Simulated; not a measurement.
# Ti35NbO18: single-point calculation (part 1 of 3)

Ti35NbO18 (defect cell, 54 atoms in the cell), computed with DFT PBE, scalar-relativistic, plane waves, PAW, spin-polarised.

The structure derives from an entry of the Crystallography Open Database.

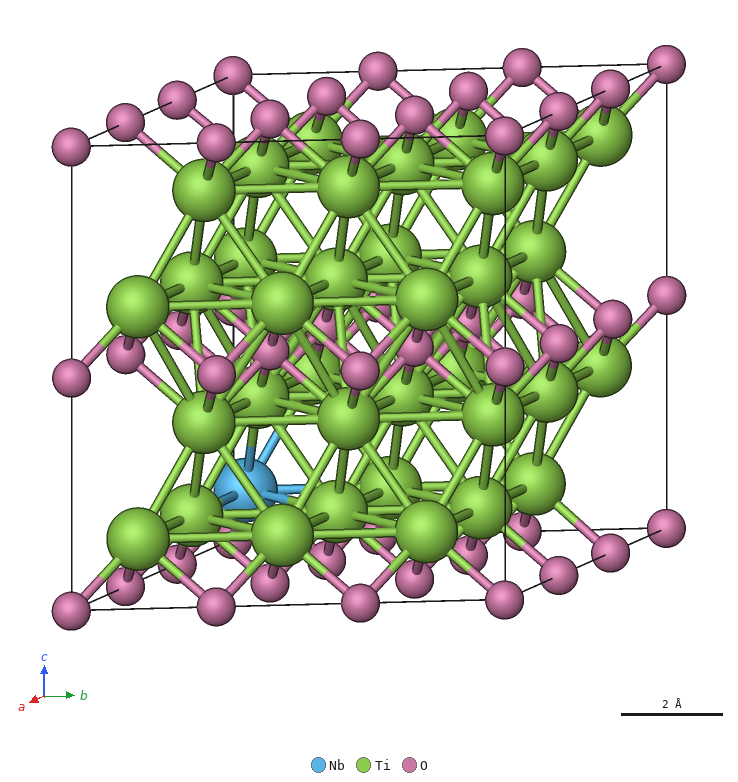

Figure 1. The structure as given in the input (ball-and-stick view of the cell of the calculation, seen slightly off an axis). An atom can appear more than once, as a periodic image.

**Input file**
```yaml
crystal:
  lattice:
    - [8.7582, 0.0, 0.0]
    - [-4.3791, 7.584824, 0.0]
    - [0.0, 0.0, 9.426]
  atoms:
    - { symbol: Nb, position: [0.222136926, 0.1107325206, 0.1370722936], spin: 0.2 }
    - { symbol: Ti, position: [0.2221596028, 0.1107794761, 0.634649597] }
    - { symbol: Ti, position: [0.2218414512, 0.4450402167, 0.1342058258] }
    - { symbol: Ti, position: [0.2219983266, 0.4441470571, 0.6345334388] }
    - { symbol: Ti, position: [0.2218608919, 0.7761903591, 0.1342090489] }
    - { symbol: Ti, position: [0.2220085473, 0.7772483482, 0.6345363949] }
    - { symbol: Ti, position: [0.5567409443, 0.1110758359, 0.1342223065] }
    - { symbol: Ti, position: [0.5556882115, 0.1109257064, 0.6345301321] }
    - { symbol: Ti, position: [0.5567484702, 0.4450533632, 0.134204583] }
    - { symbol: Ti, position: [0.5556846196, 0.4441560896, 0.6345348796] }
    - { symbol: Ti, position: [0.555510173, 0.7774596488, 0.1346168891] }
    - { symbol: Ti, position: [0.5554808091, 0.7774274424, 0.6329119258] }
    - { symbol: Ti, position: [0.8878510174, 0.1110755416, 0.134169145] }
    - { symbol: Ti, position: [0.8888049199, 0.1109313589, 0.6345415333] }
    - { symbol: Ti, position: [0.8887940809, 0.4440926974, 0.1342085875] }
    - { symbol: Ti, position: [0.8888405417, 0.4441335799, 0.6344470952] }
    - { symbol: Ti, position: [0.8879029636, 0.7762120985, 0.1341693685] }
    - { symbol: Ti, position: [0.8887985771, 0.7772480591, 0.6345484679] }
    - { symbol: Ti, position: [0.1103847637, 0.2225209342, 0.3691542325] }
    - { symbol: Ti, position: [0.1111752857, 0.2217909477, 0.8662517721] }
    - { symbol: Ti, position: [0.1110134373, 0.5551635019, 0.3658823295] }
    - { symbol: Ti, position: [0.1108743529, 0.5550718263, 0.8659842033] }
    - { symbol: Ti, position: [0.1103872028, 0.8871790796, 0.3692027978] }
    - { symbol: Ti, position: [0.111142888, 0.8887094475, 0.8662227278] }
    - { symbol: Ti, position: [0.4457564981, 0.2225312834, 0.3691862035] }
    - { symbol: Ti, position: [0.4442207878, 0.2217544558, 0.8662045269] }
    - { symbol: Ti, position: [0.4444605613, 0.555296635, 0.3660085626] }
    - { symbol: Ti, position: [0.4451409441, 0.5567012676, 0.8643353285] }
    - { symbol: Ti, position: [0.4444683172, 0.8884630243, 0.3660191936] }
    - { symbol: Ti, position: [0.4451558774, 0.8877585707, 0.864309357] }
    - { symbol: Ti, position: [0.7777828682, 0.2219127437, 0.3658974299] }
    - { symbol: Ti, position: [0.777854099, 0.2220847542, 0.8659418916] }
    - { symbol: Ti, position: [0.7777654265, 0.5551723823, 0.3659055821] }
    - { symbol: Ti, position: [0.7778152451, 0.5550603681, 0.8659425848] }
    - { symbol: Ti, position: [0.7776373754, 0.8884686916, 0.3660098281] }
    - { symbol: Ti, position: [0.7761623921, 0.8877573434, 0.8642853332] }
    - { symbol: O, position: [-0.0076476757, -0.0041640514, -0.0023661863], spin: 0.2 }
    - { symbol: O, position: [-0.0005135964, -0.0005666099, 0.5008643152] }
    - { symbol: O, position: [-0.0002469392, 0.3331612532, -6.5413e-05] }
    - { symbol: O, position: [-0.0005498942, 0.3334995199, 0.5003998979] }
    - { symbol: O, position: [-0.000239994, 0.6659352664, -8.59597e-05] }
    - { symbol: O, position: [-0.0005574399, 0.6653304462, 0.5004073067] }
    - { symbol: O, position: [0.3370908546, -0.0041406325, -0.0023361079], spin: 0.2 }
    - { symbol: O, position: [0.3335082877, -0.0005669093, 0.5008606924] }
    - { symbol: O, position: [0.3370890458, 0.3405538825, -0.0023160331], spin: 0.2 }
    - { symbol: O, position: [0.3334906163, 0.3334423004, 0.5008561761] }
    - { symbol: O, position: [0.3337044105, 0.6665199674, 0.0001940974] }
    - { symbol: O, position: [0.3326756542, 0.6660197485, 0.4999467506] }
    - { symbol: O, position: [0.6663960955, -0.0007729244, 0.0001457067] }
    - { symbol: O, position: [0.6669269964, 0.0002490464, 0.4999616978] }
    - { symbol: O, position: [0.6669634562, 0.3331444478, -8.56829e-05] }
    - { symbol: O, position: [0.6676227044, 0.3335081113, 0.5004111726] }
    - { symbol: O, position: [0.6664012794, 0.6665251277, 0.0001499679] }
    - { symbol: O, position: [0.6669220929, 0.6660236321, 0.4999726287] }
magnetization:
  spin_polarized: true
basis:
  ecutwfc: 420
  fft_grid_basis: typed
kpoints:
  mp_grid: { grid: [3, 3, 1] }
hamiltonian:
  xc: pbe
  pseudopotentials: { kind: paw }
scf:
  occupations: { method: gaussian, width: 0.05 }
output:
  forces: true
  stress: false
  eigenvalues: true
  bader: true
  write_density: true
  volumetric_format: npy
  populations: true
```

Launch command:
```bash
dft run input.yaml --threads 8 --pin off --max-ram 16384MiB --backend cpu --events-out ev --progress --plain --runs-dir out
```

**The program's output**
```
Engine: dft, x86_64-unknown-linux-gnu
Pseudopotentials: kind: paw
Pseudopotential: Nb, paw, valence charge 13, recommended cutoff 420 eV (normal), Nb.paw
Pseudopotential: Ti, paw, valence charge 12, recommended cutoff 420 eV (normal), Ti.paw
Pseudopotential: O, paw, valence charge 6, recommended cutoff 420 eV (normal), O.paw
Functional definition: PBE
  parameter kappa = 0.804
  parameter beta = 0.06672455060314922
  exchange = pbe_x(kappa = kappa, mu = beta*pi^2/3)
  correlation = pbe_c(beta = beta)
Crystal: 54 atoms, lattice volume = 626.164 Å³
Basis set: ecut = 420 eV, 12253 PW (Γ), exchange–correlation on 120×120×128 points (8 copies of the dense FFT grid, shifted against one another)
Bands: 326, of which v1, the nominal top of the filled ones, is band 271 counted from 1 (270 counted from 0)
Symmetry: 1 space group operations
Space group: P1 (ITA 1), of the structure as read, at distance tolerance 8.6e-5 Å
Magnetic group: BNS 1.1 (UNI 1), of the structure as read, at distance tolerance 8.6e-5 Å
k-points: 5 of 9 (time reversal used)
Non-local potential: Nb, projectors of the file, l = 0: 3, l = 1: 2, l = 2: 2, l = 3: 1
Non-local potential: Ti, projectors of the file, l = 0: 3, l = 1: 2, l = 2: 3, l = 3: 1
Non-local potential: O, projectors of the file, l = 0: 2, l = 1: 2, l = 2: 1
PAW form: soft (Blöchl's): semilocal exchange-correlation on the pseudo side does not see the compensation charge
PAW one-centre angular grid: Nb, 590 points (default); XC on 64 Gauss nodes
PAW one-centre angular grid: Ti, 590 points (default); XC on 64 Gauss nodes
PAW one-centre angular grid: O, 110 points (default); XC on 64 Gauss nodes
Initial density: superposition of atomic densities (chi_scale 0.1, normalization cell, long waves kept (reshape's long-wave potential 0.11 eV rms))
Starting moments: Σ|m| = 0.8 μB on 4 of 54 sites
Initial wavefunctions: pseudopotential atomic-orbital guess
Functional: x = pbe(κ = 0.804, μ = 0.2195149727645171), c = pbe(β = 0.06672455060314922)
SCF iter   1: F=—  HF=-102378.389406 eV  |F-HF|=—  |Δ(HF+E_count)|=         —  Δρ=8.83e-2 (↑8.83e-2 ↓8.58e-2)  dr2=3.78e2  dr2_m=7.00e-2  M=0.038 μB ∫|m|=0.228 μB  β_m=0.30  ethr=3.10e-3  ⟨swp⟩=5.0  Hψ=12864  notcnv=0
Mixer restart at iter 1: flushing history
preconditioner: auto → Resta (q_TF=auto, 2.663 Å⁻¹)  ε∞=14.0  [insulator: Δε(μ)=0.089 eV  Ē_g=6.555 eV  σ=0.050 eV  W_gap=0.77  n_scr=210 (ndim 8)  ℏωp=23.6 eV  f_vac=0.000  D(μ)=14.88/eV (n_scr^D=84)  ε∞_Penn≈14.0]
spin=Collinear: Resta preconditioning applied to the charge; magnetization (m = ρ↑ − ρ↓) channel mixes plain (no charge-response kernel on spin).
SCF iter   2: F=—  HF=-102326.994239 eV  |F-HF|=—  |Δ(HF+E_count)|=    5.14e1  Δρ=3.23e-2 (↑3.23e-2 ↓3.04e-2)  dr2=9.82e1  dr2_m=4.66e-2  M=0.017 μB ∫|m|=0.143 μB  β_m=0.38  ethr=3.10e-3  ⟨swp⟩=3.8  Hψ=6087  notcnv=0  defer=464
SCF iter   3: F=—  HF=-102310.964527 eV  |F-HF|=—  |Δ(HF+E_count)|=    1.60e1  Δρ=1.88e-2 (↑1.86e-2 ↓1.88e-2)  dr2=3.30e1  dr2_m=1.53e-2  M=0.006 μB ∫|m|=0.086 μB  β_m=0.55  ethr=3.10e-3  ⟨swp⟩=3.2  Hψ=5209  notcnv=0  defer=446
SCF iter   4: F=—  HF=-102305.580673 eV  |F-HF|=—  |Δ(HF+E_count)|=    5.38e0  Δρ=6.21e-3 (↑6.20e-3 ↓6.21e-3)  dr2=1.46e0  dr2_m=9.42e-5  M=-0.002 μB ∫|m|=0.021 μB  β_m=0.58  ethr=3.10e-3  ⟨swp⟩=3.0  Hψ=5174  notcnv=0  defer=482
SCF iter   5: F=—  HF=-102305.387508 eV  |F-HF|=—  |Δ(HF+E_count)|=   1.93e-1  Δρ=4.42e-3 (↑4.42e-3 ↓4.40e-3)  dr2=1.17e0  dr2_m=9.77e-5  M=-0.001 μB ∫|m|=0.012 μB  β_m=0.55  ethr=2.70e-4  ⟨swp⟩=3.4  Hψ=4910  notcnv=0  defer=482
SCF iter   6: F=—  HF=-102305.339324 eV  |F-HF|=—  |Δ(HF+E_count)|=   4.82e-2  Δρ=2.52e-3 (↑2.52e-3 ↓2.52e-3)  dr2=3.37e-1  dr2_m=4.91e-5  M=-0.001 μB ∫|m|=0.009 μB  β_m=0.54  ethr=2.16e-4  ⟨swp⟩=2.6  Hψ=3856  notcnv=0  defer=482
SCF iter   7: F=—  HF=-102305.336330 eV  |F-HF|=—  |Δ(HF+E_count)|=   2.99e-3  Δρ=1.23e-3 (↑1.23e-3 ↓1.23e-3)  dr2=6.72e-2  dr2_m=1.15e-5  M=-0.000 μB ∫|m|=0.006 μB  β_m=0.55  ethr=6.23e-5  ⟨swp⟩=2.0  Hψ=3656  notcnv=0  defer=482
SCF iter   8: F=—  HF=-102305.336509 eV  |F-HF|=—  |Δ(HF+E_count)|=   1.80e-4  Δρ=5.93e-4 (↑5.88e-4 ↓5.93e-4)  dr2=1.87e-2  dr2_m=2.26e-6  M=-0.000 μB ∫|m|=0.004 μB  β_m=0.55  ethr=1.24e-5  ⟨swp⟩=2.0  Hψ=3856  notcnv=0  defer=482
SCF iter   9: F=—  HF=-102305.337130 eV  |F-HF|=—  |Δ(HF+E_count)|=   6.20e-4  Δρ=2.52e-4 (↑2.51e-4 ↓2.52e-4)  dr2=2.75e-3  dr2_m=2.78e-7  M=-0.000 μB ∫|m|=0.002 μB  β_m=0.51  ethr=3.45e-6  ⟨swp⟩=2.0  Hψ=3770  notcnv=0  defer=482
SCF iter  10: F=—  HF=-102305.337078 eV  |F-HF|=—  |Δ(HF+E_count)|=   5.23e-5  Δρ=1.17e-4 (↑1.15e-4 ↓1.17e-4)  dr2=4.70e-4  dr2_m=8.38e-8  M=-0.000 μB ∫|m|=0.001 μB  β_m=0.57  ethr=5.09e-7  ⟨swp⟩=2.0  Hψ=3782  notcnv=0  defer=482
SCF iter  11: F=—  HF=-102305.337188 eV  |F-HF|=—  |Δ(HF+E_count)|=   1.10e-4  Δρ=5.07e-5 (↑5.04e-5 ↓5.07e-5)  dr2=7.66e-5  dr2_m=2.10e-8  M=-0.000 μB ∫|m|=0.001 μB  β_m=0.62  ethr=8.69e-8  ⟨swp⟩=2.0  Hψ=4552  notcnv=0  defer=482
SCF iter  12: F=—  HF=-102305.337530 eV  |F-HF|=—  |Δ(HF+E_count)|=   3.42e-4  Δρ=3.30e-5 (↑3.30e-5 ↓3.30e-5)  dr2=6.95e-5  dr2_m=3.62e-9  M=-0.000 μB ∫|m|=0.001 μB  β_m=0.51  ethr=1.42e-8  ⟨swp⟩=2.0  Hψ=4556  notcnv=0  defer=482
SCF iter  13: F=—  HF=-102305.337525 eV  |F-HF|=—  |Δ(HF+E_count)|=   4.52e-6  Δρ=9.79e-6 (↑9.75e-6 ↓9.79e-6)  dr2=2.28e-6  dr2_m=1.39e-9  M=-0.000 μB ∫|m|=0.000 μB  β_m=0.67  ethr=1.28e-8  ⟨swp⟩=2.0  Hψ=3604  notcnv=0  defer=482
SCF iter  14: F=—  HF=-102305.337526 eV  |F-HF|=—  |Δ(HF+E_count)|=   1.25e-6  Δρ=8.95e-6 (↑8.95e-6 ↓8.93e-6)  dr2=3.92e-6  dr2_m=4.77e-10  M=-0.000 μB ∫|m|=0.000 μB  β_m=0.67  ethr=4.22e-10  ⟨swp⟩=2.0  Hψ=4568  notcnv=0  defer=482
SCF iter  15: F=—  HF=-102305.337526 eV  |F-HF|=—  |Δ(HF+E_count)|=   1.09e-7  Δρ=6.09e-6 (↑6.09e-6 ↓5.98e-6)  dr2=2.01e-6  dr2_m=2.38e-10  M=-0.000 μB ∫|m|=0.000 μB  β_m=0.55  ethr=4.22e-10  ⟨swp⟩=2.0  Hψ=3882  notcnv=0  defer=482
SCF iter  16: F=—  HF=-102305.337526 eV  |F-HF|=—  |Δ(HF+E_count)|=   1.06e-7  Δρ=1.73e-6 (↑1.70e-6 ↓1.73e-6)  dr2=1.27e-7  dr2_m=1.16e-10  M=-0.000 μB ∫|m|=0.000 μB  β_m=0.52  ethr=3.71e-10  ⟨swp⟩=2.0  Hψ=3738  notcnv=0  defer=482
SCF iter  17: F=-102305.337526 eV  HF=-102305.337526 eV  |F-HF|=4.76e-9  |Δ(HF+E_count)|=   8.95e-9  Δρ=7.25e-7 (↑7.17e-7 ↓7.25e-7)  dr2=1.30e-8  dr2_m=6.53e-11  M=-0.000 μB ∫|m|=0.000 μB  ethr=1.85e-11  ⟨swp⟩=14.8  Hψ=14997  notcnv=0
SCF 1 converged in 17 iterations: F = -102305.337526 eV  dr2 = 1.30e-8
  greatest PAW one-centre occupation: 0.999 electrons in one spin orbital (limit 2), on the Ti atom at site 27 (counted from 0), in its partial waves of l = 0
```

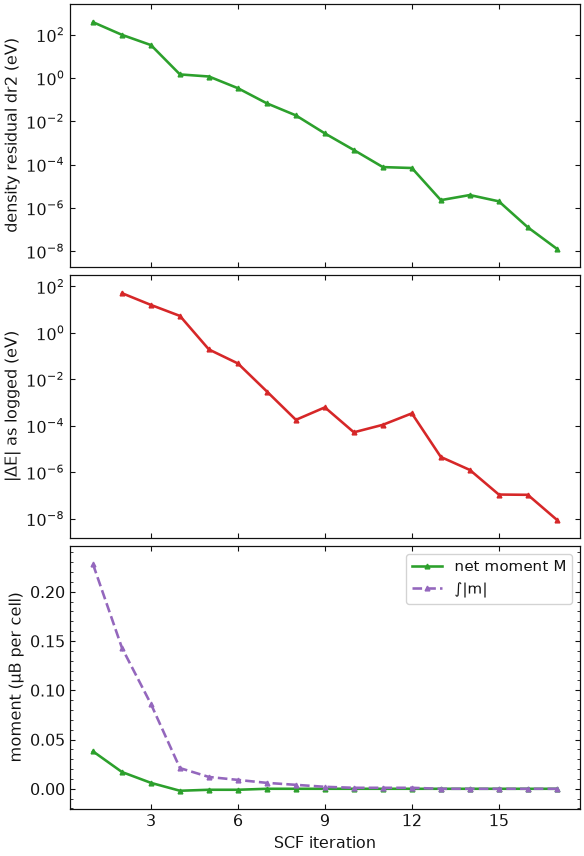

Figure 2. Convergence of the self-consistent field: density residual dr2, size of the energy change and magnetic moment against the SCF iteration. The residual falls almost steadily, with no more than small rises. The net moment stays at 0.0 μB per cell, and ∫|m| falls to zero.

Cost: a run of the calculation behind this (54 atoms in its input) took 1.8 min of wall time on 8 threads of Intel Xeon 6975P-C (Granite Rapids), with a peak memory of 7.6 GiB. The host was shared, and the program was a development build.
